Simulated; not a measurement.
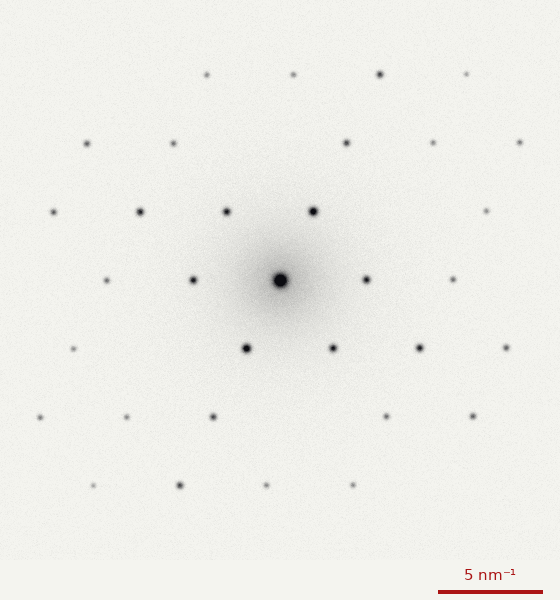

Kinematic zone-axis pattern, calculated for 200 keV electrons with B = 0.5 Å².

Phase: AlN, space group P6_3mc (No. 186), a = 3.144 Å, c = 5.046 Å (hexagonal axes). Structure: the input geometry of an electronic-structure calculation (not necessarily at equilibrium).

Q: Determine the zone axis from the geometry of the pattern.

A: The spots form a centred rectangular net whose two shortest vectors correspond to d = 2.72 Å and 2.40 Å, 63.9° apart. They index as 0 1 0 and 1 0 -1, so the zone axis is ±[101] (or an equivalent direction of <101>).

Q: Which reflections of this zone are missing, and why?

A: A glide plane extinguishes reflections such as 1 1 -1, 1 -2 -1; reflections such as 3 0 -3, 3 -3 -3 are allowed by the space group but vanish because the atoms sit on special positions. In a thicker crystal double diffraction can put intensity into those places emptied by glide planes or screw axes that lie on the net of the visible spots, but never into those emptied by centring.

Cost: the run behind this (4 atoms in its input) took 1.6 s on 2 threads of Arm Neoverse N1, with a peak memory of 0.29 GiB. Command: `dft run input.yaml --threads 2 --pin off --max-ram 5120MiB --backend cpu --events-out ev --progress --plain --runs-dir out`. The host was shared, and the program was a development build.
